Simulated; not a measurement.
Single-point calculation, with input and output: PtSe2

The run: single-point calculation of PtSe2 (slab, 3 atoms in the cell). Method and program: DFT PBE+D3(BJ), scalar-relativistic, plane waves, PAW, no spin polarisation.

The structure derives from an entry of the Crystallography Open Database. Figures and captions count atoms from 1; the log counts them from 0 in places.

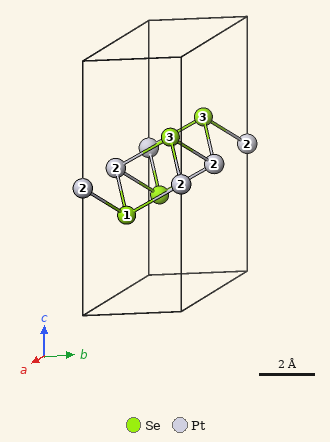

**Figure 1.** The structure as given in the input (ball-and-stick view of the 2 × 1 repeat of the cell, with the vacuum cut short, seen slightly off an axis; atoms are numbered from 1 in the order of the input). Near neighbours in the crystal (not all of them lie inside the picture): Se has 3 Pt at 2.52 Å; Pt has 6 Se at 2.52 Å.

Input
```yaml
crystal:
  lattice:
    - [3.7069017834, 0.0, 0.0]
    - [-1.8534508917, 3.2102711138, 0.0]
    - [0.0, 0.0, 31.1215005317]
  atoms:
    - { symbol: Se, position: [0.6666666667, 0.3333333333, 0.4574342086] }
    - { symbol: Pt, position: [0.0, 0.0, 0.5] }
    - { symbol: Se, position: [0.3333333333, 0.6666666667, 0.5425657914] }
  periodic: [true, true, false]
basis:
  ecutwfc: 420
kpoints:
  mp_grid: { grid: [9, 9, 1] }
  band_path: { path: [VBM, CBM], npoints: 2 }
hamiltonian:
  xc: pbe
  dispersion: d3bj
scf:
  occupations: { method: gaussian, width: 0.02 }
output:
  forces: true
  stress: true
  eigenvalues: true
```

Hardware: 4 threads of Arm Neoverse V2, 24 GiB of memory available, shared host.

Launched with:
```bash
dft run input.yaml --threads 4 --pin off --max-ram 10240MiB --backend cpu --events-out ev --progress --plain --runs-dir out
```

Output
```
Engine: dft, aarch64-unknown-linux-gnu
Pseudopotentials: kind: paw
Pseudopotential: Se, paw, valence charge 16, recommended cutoff 420 eV (normal), Se.paw
Pseudopotential: Pt, paw, valence charge 18, recommended cutoff 420 eV (normal), Pt.paw
Functional definition: PBE
  parameter kappa = 0.804
  parameter beta = 0.06672455060314922
  exchange = pbe_x(kappa = kappa, mu = beta*pi^2/3)
  correlation = pbe_c(beta = beta)
Crystal: 3 atoms, lattice volume = 370.351 Å³
Basis set: ecut = 420 eV, 7293 PW (Γ), exchange–correlation on 50×50×432 points (8 copies of the dense FFT grid, shifted against one another)
Bands: 30, of which v1, the nominal top of the filled ones, is band 25 counted from 1 (24 counted from 0)
Symmetry: 12 space group operations
Space group: P-3m1 (ITA 164), of the structure as read, at distance tolerance 7.2e-5 Å
k-points: 12 of 81
Non-local potential: Se, projectors of the file, l = 0: 2, l = 1: 2, l = 2: 3, l = 3: 1
Non-local potential: Pt, projectors of the file, l = 0: 3, l = 1: 2, l = 2: 2, l = 3: 1
PAW form: soft (Blöchl's): semilocal exchange-correlation on the pseudo side does not see the compensation charge
PAW one-centre angular grid: Se, 590 points (default); XC on 64 Gauss nodes
PAW one-centre angular grid: Pt, 590 points (default); XC on 64 Gauss nodes
Initial density: superposition of atomic densities (neutral atoms: chi_scale 0, normalization atom), corrected by the library's trained network
Initial wavefunctions: pseudopotential atomic-orbital guess
Functional: x = pbe(κ = 0.804, μ = 0.2195149727645171), c = pbe(β = 0.06672455060314922)
SCF iter   1: F=—  HF=-23463.253043 eV  |F-HF|=—  |Δ(HF+E_count)|=         —  Δρ=1.38e-3  dr2=7.88e-3  ethr=1.77e-3  ⟨swp⟩=14.1  Hψ=2260  notcnv=0
preconditioner: auto → Resta (q_TF=auto, 1.954 Å⁻¹)  ε∞=1.9  [insulator: Δε(μ)=1.373 eV  Ē_g=9.350 eV  σ=0.020 eV  W_gap=1.00  n_scr=18 (ndim 8)  ℏωp=9.1 eV  f_vac=0.798  D(μ)=0.00/eV (n_scr^D=0)  ε∞_Penn≈1.9  vacuum switching on, ρ_ref=6.3e-3 e/Å³]
SCF iter   2: F=—  HF=-23463.246889 eV  |F-HF|=—  |Δ(HF+E_count)|=   6.15e-3  Δρ=1.02e-3  dr2=7.28e-3  ethr=1.58e-5  ⟨swp⟩=4.4  Hψ=1123  notcnv=0  defer=12
SCF iter   3: F=—  HF=-23463.245787 eV  |F-HF|=—  |Δ(HF+E_count)|=   1.10e-3  Δρ=4.17e-4  dr2=3.41e-4  ethr=1.46e-5  ⟨swp⟩=2.4  Hψ=489  notcnv=0  defer=12
SCF iter   4: F=—  HF=-23463.246038 eV  |F-HF|=—  |Δ(HF+E_count)|=   2.50e-4  Δρ=7.87e-5  dr2=1.98e-5  ethr=6.82e-7  ⟨swp⟩=3.2  Hψ=753  notcnv=0  defer=12
SCF iter   5: F=—  HF=-23463.246133 eV  |F-HF|=—  |Δ(HF+E_count)|=   9.57e-5  Δρ=3.10e-5  dr2=2.23e-6  ethr=3.97e-8  ⟨swp⟩=3.1  Hψ=700  notcnv=0  defer=12
SCF iter   6: F=—  HF=-23463.246135 eV  |F-HF|=—  |Δ(HF+E_count)|=   2.13e-6  Δρ=6.08e-6  dr2=1.60e-7  ethr=4.46e-9  ⟨swp⟩=3.8  Hψ=856  notcnv=0  defer=12
SCF iter   7: F=-23463.246135 eV  HF=-23463.246135 eV  |F-HF|=3.93e-8  |Δ(HF+E_count)|=   6.71e-8  Δρ=2.33e-6  dr2=1.56e-8  ethr=2.00e-10  ⟨swp⟩=17.2  Hψ=1955  notcnv=0
SCF 1 converged in 7 iterations: F = -23463.246135 eV  dr2 = 1.56e-8
  greatest PAW one-centre occupation: 1.000 electrons in one spin orbital (limit 2), on the Pt atom at site 1 (counted from 0), in its partial waves of l = 0
NSCF: frozen V_eff on 7 k-points
NSCF: frozen V_eff on 7 k-points
NSCF: frozen V_eff on 5 k-points
NSCF: frozen V_eff on 3 k-points
NSCF: frozen V_eff on 7 k-points
NSCF: frozen V_eff on 4 k-points
NSCF: frozen V_eff on 4 k-points
NSCF: frozen V_eff on 4 k-points
NSCF: frozen V_eff on 7 k-points
NSCF: frozen V_eff on 4 k-points
NSCF: frozen V_eff on 4 k-points
NSCF: frozen V_eff on 3 k-points
SCF converged after 7 iterations
Free energy (F): -23463.246135 eV
Harris-Foulkes:  -23463.246135 eV  (|F-HF|=3.93e-8)
Internal energy: -23463.246135 eV  (E = F + TS)
E sigma→0 (E₀):  -23463.246135 eV
Fermi energy:    -4.971300 eV
--- Per-component energies (eV) ---
  E_band       = -1846.793075
  E_kinetic    = 873.331265
  E_local      = -129193.894082  (includes V_loc(G=0)·N_el)
  E_nonlocal   = -990.959812
  E_hartree    = 63908.151751
  E_xc         = -469.804289
  E_vxc        = -498.644685  (∫ρ·V_xc dr)
  E_paw        = -13277.691484  (= ΣΔE_a)
  E_vpaw       = 147.052008  (= ΣTr[D̂ρ^β])
  E_aug_tail   = -0.000978  (compensation charges beyond the density's cutoff)
  E_ewald      = 55688.517150
  E_disp       = -0.895656  (pairwise vdW)
  E_smearing   = -0.000000  (= −TS)
  E_closure    = -0.000000  (closes the sum)
  Σ components = -23463.246135   (vs F -23463.246135, Δ=0.00e0)
--- Forces (eV/Å), atoms counted from 1 ---
  atom   1  Se     0.00000000     0.00000000     0.00071497
  atom   2  Pt    -0.00000000    -0.00000000     0.00000000
  atom   3  Se    -0.00000000    -0.00000000    -0.00071497
  max |Σ_I F_I| component: 2.10e-30 eV/Å
--- 2D stress c σ (N/m, compression-positive) ---
       -0.003678      -0.000000       0.000000
       -0.000000      -0.003678      -0.000000
        0.000000       0.000000       0.000000
  P = ½ c Tr σ = -0.0037 N/m
--- Band table (eV; the first three rows and the last of 12) ---
  k-point 0: bands = ["-104.1166", "-58.3386", "-58.3386", "-58.2914", "-53.0266", "-53.0266", "-53.0250", "-53.0250", "-52.9938", "-52.9938", "-52.9910", "-52.9910", "-52.9798", "-52.9794", "-19.6964", "-17.9319", "-10.8075", "-10.7421", "-10.7421", "-8.5273", "-8.5273", "-6.9555", "-6.3262", "-5.6523", "-5.6523", "-2.6882", "-2.6882", "-1.1459 (-1.1460°)", "-0.4440", "-0.0657"]
  k-point 1: bands = ["-104.1165", "-58.3398", "-58.3389", "-58.2913", "-53.0265", "-53.0265", "-53.0252", "-53.0250", "-52.9937", "-52.9936", "-52.9913", "-52.9911", "-52.9798", "-52.9794", "-19.5634", "-17.9382", "-10.7716", "-10.6710", "-10.6641", "-8.7233", "-8.6181", "-7.3468", "-6.1077", "-5.7512", "-5.6557", "-3.4743", "-2.8729", "-0.7210 (-0.7212°)", "-0.2426", "0.4643"]
  k-point 2: bands = ["-104.1165", "-58.3429", "-58.3398", "-58.2910", "-53.0263", "-53.0261", "-53.0257", "-53.0250", "-52.9934", "-52.9930", "-52.9921", "-52.9913", "-52.9796", "-52.9793", "-19.1961", "-17.9579", "-10.7870", "-10.4833", "-10.3322", "-9.4203", "-8.7398", "-7.8428", "-6.0817", "-5.9021", "-5.8787", "-4.2900", "-3.0896", "-0.0173 (-0.0176°)", "0.1409", "0.4307"]
  k-point 11: bands = ["-104.1163", "-58.3462", "-58.3462", "-58.2905", "-53.0262", "-53.0258", "-53.0258", "-53.0246", "-52.9941", "-52.9921", "-52.9921", "-52.9914", "-52.9793", "-52.9793", "-18.0319", "-18.0319", "-10.9321", "-10.5591", "-10.5591", "-9.1278", "-9.1278", "-8.1849", "-7.9608", "-6.6336", "-6.6336", "-3.8759", "-3.8759", "0.3945", "2.4585", "2.4585"]
  ° read free of the cell's end (the report's vacuum.weakly_bound_levels)
```

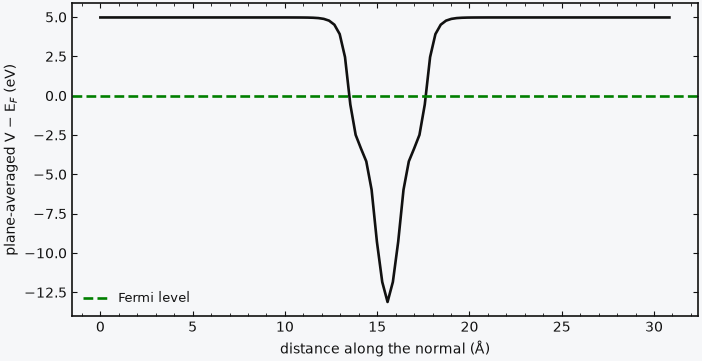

**Figure 2.** Plane average of the electrostatic potential energy of an electron across the cell, from the Fermi level. The vacuum level lies 4.97 eV above the Fermi level.

Key numbers

```json
{"quantity": "outcome", "value": "converged"}
{"quantity": "electrons treated", "value": "50"}
{"quantity": "free energy", "value": "−23463.2461 eV"}
{"quantity": "vacuum level above the Fermi level, top face", "value": "4.97 eV"}
{"quantity": "vacuum level above the Fermi level, bottom face", "value": "4.97 eV"}
{"quantity": "Fermi energy", "value": "−4.971 eV"}
{"quantity": "gap on the k-point mesh", "value": "1.36 eV"}
{"quantity": "gap on the band path", "value": "1.35 eV"}
{"quantity": "vacuum level above the Fermi level (upper face)", "value": "4.97 eV"}
{"quantity": "largest force (length of the vector)", "value": "0.001 eV/Å"}
{"quantity": "wall time", "value": "5.2 s (CPU time 18 s)"}
{"quantity": "peak memory", "value": "0.72 GiB"}
```

Spin–orbit coupling is left out, which matters for Pt.
